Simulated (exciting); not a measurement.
# Sb (Antimony) (R-3m) in exciting: equation of state

Aim: energy against volume of Sb (Antimony) in PBEsol, for its equilibrium volume and stiffness.

Program: exciting sodium. These are calculated values, not measurements. Logs are shortened: lines on timing, memory, paths and dates and some standing lists are left out, and cuts for length are marked.

**1. The crystal as given**

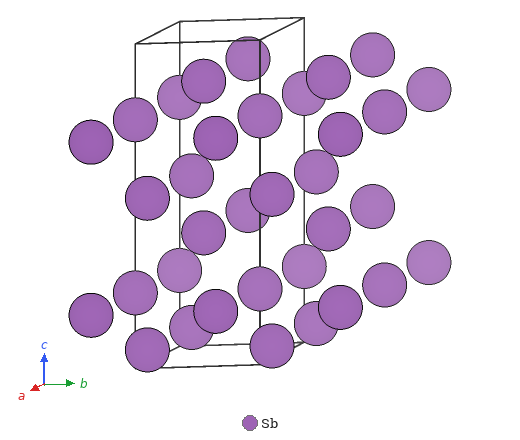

The structure, seen slightly off an axis (antimony purple).

**2. Equation of state, PBEsol, 28.39 Å³/atom (volume scaled by 0.94)**

The input, input.xml:

```xml
<input>
  <title>Sb</title>
  <structure speciespath="./" tshift="false">
    <crystal scale="1">
      <basevect>3.987746168810 2.302326323957 6.956619674377</basevect>
      <basevect>-3.987746168810 2.302326323957 6.956619674377</basevect>
      <basevect>0.000000000000 -4.604652648103 6.956619674377</basevect>
    </crystal>
    <species speciesfile="Sb.xml" rmt="2.3">
      <atom coord="0.766510000000 0.766510000000 0.766510000000"/>
      <atom coord="0.233490000000 0.233490000000 0.233490000000"/>
    </species>
  </structure>
  <groundstate do="fromscratch" ngridk="8 8 8" rgkmax="9" gmaxvr="14" lmaxapw="10" lmaxmat="10" lmaxvr="8" xctype="GGA_PBE_SOL" stype="Fermi Dirac" swidth="0.00183747" nempty="10" ValenceRelativity="iora*" epsengy="1e-05" epspot="1e-05" maxscl="60" outputlevel="normal"/>
</input>
```

Potentials or basis: all-electron LAPW+lo, shipped species files, valence relativity iora*.

Run with:

```sh
> OMP_NUM_THREADS=1 exciting_smp
```

INFO.OUT:

```text
================================================================================
EXCITING SODIUM started
[... 10 lines left out ...]

 Lattice vectors (cartesian) :
      3.9877461688      2.3023263240      6.9566196744
     -3.9877461688      2.3023263240      6.9566196744
      0.0000000000     -4.6046526481      6.9566196744

 Reciprocal lattice vectors (cartesian) :
      0.7878115910      0.4548432341      0.3010650575
     -0.7878115910      0.4548432341      0.3010650575
     -0.0000000000     -0.9096864682      0.3010650575

 Unit cell volume                           :     383.2162322566
 Brillouin zone volume                      :       0.6472852467

 Species :    1 (Sb)
     parameters loaded from                 :    Sb.xml
     name                                   :    antimony
     nuclear charge                         :     -51.00000000
     electronic charge                      :      51.00000000
     atomic mass                            :  221954.90190000
     muffin-tin radius                      :       2.30000000
     # of radial points in muffin-tin       :     400

     atomic positions (lattice) :
       1 :   0.76651000  0.76651000  0.76651000
       2 :   0.23349000  0.23349000  0.23349000

 Total number of atoms per unit cell        :       2

 Spin treatment                             :    spin-unpolarised

 Number of Bravais lattice symmetries       :      12
 Number of crystal symmetries               :      12

 k-point grid                               :       8    8    8
 Total number of k-points                   :      65
 k-point set is reduced with crystal symmetries

 R^MT_min * |G+k|_max (rgkmax)              :       9.00000000
 Species with R^MT_min                      :       1 (Sb)
 Maximum |G+k| for APW functions            :       3.91304348
 Maximum |G| for potential and density      :      14.00000000

 G-vector grid sizes                        :      40    40    40
 Total number of G-vectors                  :   17773

 Maximum angular momentum used for
     APW functions                          :      10
     computing H and O matrix elements      :      10
     potential and density                  :       8
     inner part of muffin-tin               :       2

 Total nuclear charge                       :    -102.00000000
 Total electronic charge                    :     102.00000000
 Total core charge                          :      72.00000000
 Total valence charge                       :      30.00000000

 Number of empty states                     :      10
 Total number of valence states             :      26

 Maximum Hamiltonian size                   :     425
 Maximum number of plane-waves              :     397
 Total number of local-orbitals             :      28

 Exchange-correlation type                  :      22
[... 23 lines left out ...]
+ SCF iteration number :    1                                                  +
++++++++++++++++++++++++++++++++++++++++++++++++++++++++++++++++++++++++++++++++
 Total energy                               :    -12959.24404496
 _______________________________________________________________
 Fermi energy                               :         0.28036191
 Kinetic energy                             :     13677.98651787
 Coulomb energy                             :    -26301.43811075
 Exchange energy                            :      -329.54874585
 Correlation energy                         :        -6.24370623

 DOS at Fermi energy (states/Ha/cell)       :        10.14120456

 Electron charges :
     core                                   :        72.00000000
     core leakage                           :         0.00767347
     valence                                :        30.00000000
     interstitial                           :         5.66717692
     charge in muffin-tin spheres :
                  atom     1    Sb          :        48.16641154
                  atom     2    Sb          :        48.16641154
     total charge in muffin-tins            :        96.33282308
     total charge                           :       102.00000000
[... 294 lines left out ...]
 Electron charges :
     core                                   :        72.00000000
     core leakage                           :         0.00759252
     valence                                :        30.00000000
     interstitial                           :         5.65958555
     charge in muffin-tin spheres :
                  atom     1    Sb          :        48.17020723
                  atom     2    Sb          :        48.17020723
     total charge in muffin-tins            :        96.34041445
     total charge                           :       102.00000000

 RMS change in effective potential (target) :  0.393523E-08  ( 0.100000E-04)
 Absolute change in total energy   (target) :  0.540011E-06  ( 0.100000E-04)
 Charge distance                   (target) :  0.466243E-09  ( 0.100000E-04)

++++++++++++++++++++++++++++++++++++++++++++++++++++++++++++++++++++++++++++++++
| Convergency criteria checked for the last 2 iterations                       +
| Convergence targets achieved. Performing final SCF iteration                 +
++++++++++++++++++++++++++++++++++++++++++++++++++++++++++++++++++++++++++++++++
 Total energy                               :    -12961.66351993
 _______________________________________________________________
 Fermi energy                               :         0.27396635
 Kinetic energy                             :     13676.13858627
 Coulomb energy                             :    -26301.97138292
 Exchange energy                            :      -329.58649238
 Correlation energy                         :        -6.24423090

 DOS at Fermi energy (states/Ha/cell)       :        10.06074995

 Electron charges :
     core                                   :        72.00000000
     core leakage                           :         0.00759252
     valence                                :        30.00000000
     interstitial                           :         5.65958555
     charge in muffin-tin spheres :
                  atom     1    Sb          :        48.17020723
                  atom     2    Sb          :        48.17020723
     total charge in muffin-tins            :        96.34041445
     total charge                           :       102.00000000

++++++++++++++++++++++++++++++++++++++++++++++++++++++++++++++++++++++++++++++++
[... 7 lines left out ...]

--------------------------------------------------------------------------------
- CAUTION! Warnings have been written in file WARNING.OUT !                    -
--------------------------------------------------------------------------------
================================================================================
| EXCITING SODIUM stopped                                                      =
================================================================================
```

WARNINGS.OUT:

```text
Inversion symmetry is present. Consider using input%groundstate%solver%type = "inversionsymmetry"
```

Run time: 3.1 min. Hardware: 1 thread of Arm Neoverse V1, shared host; peak memory 0.14 GiB.

Results:

- Free energy: -352704.8354 eV
- Band gap on the k mesh: none (metal or under the smearing width)
- All electrons inside the program's atomic spheres: Sb 48.17 (radii Sb 2.3 bohr)

Caveat: the log's total energy holds no entropy term; the free energy is that total less TS from the occupations.

**3. Equation of state, PBEsol, 29.00 Å³/atom (volume scaled by 0.96)**

input.xml: that of step 2 with these lines changed.

```diff
@@ -4,5 +4,5 @@
     <crystal scale="1">
-      <basevect>3.987746168810 2.302326323957 6.956619674377</basevect>
-      <basevect>-3.987746168810 2.302326323957 6.956619674377</basevect>
-      <basevect>0.000000000000 -4.604652648103 6.956619674377</basevect>
+      <basevect>4.015829813558 2.318540423928 7.005611567766</basevect>
+      <basevect>-4.015829813558 2.318540423928 7.005611567766</basevect>
+      <basevect>0.000000000000 -4.637080847856 7.005611567766</basevect>
     </crystal>
```

Potentials or basis: all-electron LAPW+lo, shipped species files, valence relativity iora*.

Run with:

```sh
> OMP_NUM_THREADS=1 exciting_smp
```

Wall time 3.3 min (1 thread of Arm Neoverse V1, shared host); peak memory 0.14 GiB.

It converged, with:

* Free energy: -352704.8609 eV
* Band gap on the k mesh: none (metal or under the smearing width)
* All electrons inside the program's atomic spheres: Sb 48.16 (radii Sb 2.3 bohr)

Caveat: the log's total energy holds no entropy term; the free energy is that total less TS from the occupations.

**4. Equation of state, PBEsol, 29.60 Å³/atom (volume scaled by 0.98)**

input.xml: that of step 3 with these lines changed.

```diff
@@ -4,5 +4,5 @@
     <crystal scale="1">
-      <basevect>4.015829813558 2.318540423928 7.005611567766</basevect>
-      <basevect>-4.015829813558 2.318540423928 7.005611567766</basevect>
-      <basevect>0.000000000000 -4.637080847856 7.005611567766</basevect>
+      <basevect>4.043526066719 2.334530863096 7.053927657108</basevect>
+      <basevect>-4.043526066719 2.334530863096 7.053927657108</basevect>
+      <basevect>0.000000000000 -4.669061726381 7.053927657108</basevect>
     </crystal>
```

Run with:

```sh
> OMP_NUM_THREADS=1 exciting_smp
```

It took 3.4 min on 1 thread of Arm Neoverse V1, shared host; peak memory 0.15 GiB.

Results (log left out):

* Free energy: -352704.8751 eV
* Band gap on the k mesh: none (metal or under the smearing width)
* All electrons inside the program's atomic spheres: Sb 48.15 (radii Sb 2.3 bohr)

Caveat: the log's total energy holds no entropy term; the free energy is that total less TS from the occupations.

**5. Equation of state, PBEsol, 30.21 Å³/atom**

input.xml: that of step 4 with these lines changed.

```diff
@@ -4,5 +4,5 @@
     <crystal scale="1">
-      <basevect>4.043526066719 2.334530863096 7.053927657108</basevect>
-      <basevect>-4.043526066719 2.334530863096 7.053927657108</basevect>
-      <basevect>0.000000000000 -4.669061726381 7.053927657108</basevect>
+      <basevect>4.070848017669 2.350305198853 7.101590776344</basevect>
+      <basevect>-4.070848017669 2.350305198853 7.101590776344</basevect>
+      <basevect>0.000000000000 -4.700610397707 7.101590776344</basevect>
     </crystal>
```

Potentials or basis: all-electron LAPW+lo, shipped species files, valence relativity iora*.

Run with:

```sh
> OMP_NUM_THREADS=1 exciting_smp
```

INFO.OUT:

```text
================================================================================
EXCITING SODIUM started
All units are atomic (Hartree, Bohr, etc.)
================================================================================

********************************************************************************
* Ground-state run starting from atomic densities                              *
********************************************************************************

++++++++++++++++++++++++++++++++++++++++++++++++++++++++++++++++++++++++++++++++
+ Starting initialization                                                      +
++++++++++++++++++++++++++++++++++++++++++++++++++++++++++++++++++++++++++++++++

 Lattice vectors (cartesian) :
      4.0708480177      2.3503051989      7.1015907763
     -4.0708480177      2.3503051989      7.1015907763
      0.0000000000     -4.7006103977      7.1015907763

 Reciprocal lattice vectors (cartesian) :
      0.7717292908      0.4455581138      0.2949191482
[... 415 lines left out ...]
 Total energy                               :    -12961.66515469
 _______________________________________________________________
 Fermi energy                               :         0.24498416
 Kinetic energy                             :     13675.97934456
 Coulomb energy                             :    -26301.85632457
 Exchange energy                            :      -329.55159808
 Correlation energy                         :        -6.23657660

 DOS at Fermi energy (states/Ha/cell)       :         9.94692958

 Electron charges :
     core                                   :        72.00000000
     core leakage                           :         0.00756231
     valence                                :        30.00000000
     interstitial                           :         5.72674593
     charge in muffin-tin spheres :
                  atom     1    Sb          :        48.13662704
                  atom     2    Sb          :        48.13662704
     total charge in muffin-tins            :        96.27325407
     total charge                           :       102.00000000

++++++++++++++++++++++++++++++++++++++++++++++++++++++++++++++++++++++++++++++++
+ Self-consistent loop stopped                                                 +
++++++++++++++++++++++++++++++++++++++++++++++++++++++++++++++++++++++++++++++++
 STATE.OUT is written

********************************************************************************
* Groundstate module stopped                                                   *
********************************************************************************

--------------------------------------------------------------------------------
- CAUTION! Warnings have been written in file WARNING.OUT !                    -
--------------------------------------------------------------------------------
================================================================================
| EXCITING SODIUM stopped                                                      =
================================================================================
```

WARNINGS.OUT:

```text
Inversion symmetry is present. Consider using input%groundstate%solver%type = "inversionsymmetry"
```

Wall time 3.6 min (1 thread of Arm Neoverse V1, shared host); peak memory 0.15 GiB.

Results:

- Free energy: -352704.8798 eV
- Band gap on the k mesh: none (metal or under the smearing width)
- All electrons inside the program's atomic spheres: Sb 48.14 (radii Sb 2.3 bohr)

Caveat: the log's total energy holds no entropy term; the free energy is that total less TS from the occupations.

**6. Equation of state, PBEsol, 30.81 Å³/atom (volume scaled by 1.02)**

input.xml: that of step 5 with these lines changed.

```diff
@@ -4,5 +4,5 @@
     <crystal scale="1">
-      <basevect>4.070848017669 2.350305198853 7.101590776344</basevect>
-      <basevect>-4.070848017669 2.350305198853 7.101590776344</basevect>
-      <basevect>0.000000000000 -4.700610397707 7.101590776344</basevect>
+      <basevect>4.097808061688 2.365870587593 7.148622549419</basevect>
+      <basevect>-4.097808061688 2.365870587593 7.148622549419</basevect>
+      <basevect>0.000000000000 -4.731741175186 7.148622549419</basevect>
     </crystal>
```

Potentials or basis: all-electron LAPW+lo, shipped species files, valence relativity iora*.

Run with:

```sh
> OMP_NUM_THREADS=1 exciting_smp
```

It took 3.6 min on 1 thread of Arm Neoverse V1, shared host; peak memory 0.15 GiB.

Results (log left out):

* Free energy: -352704.8752 eV
* Band gap on the k mesh: none (metal or under the smearing width)
* All electrons inside the program's atomic spheres: Sb 48.13 (radii Sb 2.3 bohr)

Caveat: the log's total energy holds no entropy term; the free energy is that total less TS from the occupations.

**7. Equation of state, PBEsol, 31.41 Å³/atom (volume scaled by 1.04)**

input.xml: that of step 6 with these lines changed.

```diff
@@ -4,5 +4,5 @@
     <crystal scale="1">
-      <basevect>4.097808061688 2.365870587593 7.148622549419</basevect>
-      <basevect>-4.097808061688 2.365870587593 7.148622549419</basevect>
-      <basevect>0.000000000000 -4.731741175186 7.148622549419</basevect>
+      <basevect>4.124417950606 2.381233813999 7.195043477218</basevect>
+      <basevect>-4.124417950606 2.381233813999 7.195043477218</basevect>
+      <basevect>0.000000000000 -4.762467628187 7.195043477218</basevect>
     </crystal>
```

Run with:

```sh
> OMP_NUM_THREADS=1 exciting_smp
```

Wall time 3.7 min (1 thread of Arm Neoverse V1, shared host); peak memory 0.15 GiB.

The run converged. Its results:

```yaml
Free_energy: -352704.8632 eV
Band_gap_on_the_k_mesh: none (metal or under the smearing width)
All_electrons_inside_the_program's_atomic_spheres: Sb 48.12 (radii Sb 2.3 bohr)
```

Caveat: the log's total energy holds no entropy term; the free energy is that total less TS from the occupations.

**8. Equation of state, PBEsol, 32.02 Å³/atom (volume scaled by 1.06)**

input.xml: that of step 7 with these lines changed.

```diff
@@ -4,5 +4,5 @@
     <crystal scale="1">
-      <basevect>4.124417950606 2.381233813999 7.195043477218</basevect>
-      <basevect>-4.124417950606 2.381233813999 7.195043477218</basevect>
-      <basevect>0.000000000000 -4.762467628187 7.195043477218</basevect>
+      <basevect>4.150688837019 2.396401317313 7.240873015226</basevect>
+      <basevect>-4.150688837019 2.396401317313 7.240873015226</basevect>
+      <basevect>0.000000000000 -4.792802634626 7.240873015226</basevect>
     </crystal>
```

Run with:

```sh
> OMP_NUM_THREADS=1 exciting_smp
```

Run time: 3.8 min. Hardware: 1 thread of Arm Neoverse V1, shared host; peak memory 0.15 GiB.

The run converged. Its results:

- Free energy: -352704.8444 eV
- Band gap on the k mesh: none (metal or under the smearing width)
- All electrons inside the program's atomic spheres: Sb 48.11 (radii Sb 2.3 bohr)

Caveat: the log's total energy holds no entropy term; the free energy is that total less TS from the occupations.

**9. Equation of state, PBEsol**

Potentials or basis: all-electron LAPW+lo, shipped species files, valence relativity iora*.

This step only gathers the single runs of the series.

What came out:

```
Equilibrium volume                        : 30.20 Å³/atom
Bulk modulus at fixed shape and positions : 58 GPa
Pressure derivative of the bulk modulus   : 5.2
```

Energy against volume, from the lowest point:
| volume (Å³/atom) | energy (meV/atom) |
| --- | --- |
| 28.393 | 22.22 |
| 28.998 | 9.45 |
| 29.602 | 2.39 |
| 30.206 | 0.00 |
| 30.810 | 2.32 |
| 31.414 | 8.32 |
| 32.018 | 17.72 |

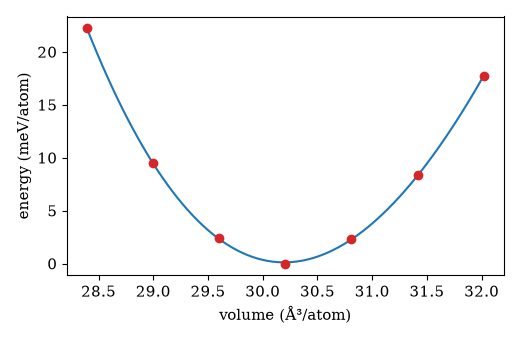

Energy against volume with the fitted curve.

Caveat: the cell was scaled at fixed shape and fractional positions, which overstates the stiffness of a crystal with free parameters, most of all of layers and chains. Spin-orbit coupling is left out, which matters for the levels of Sb.
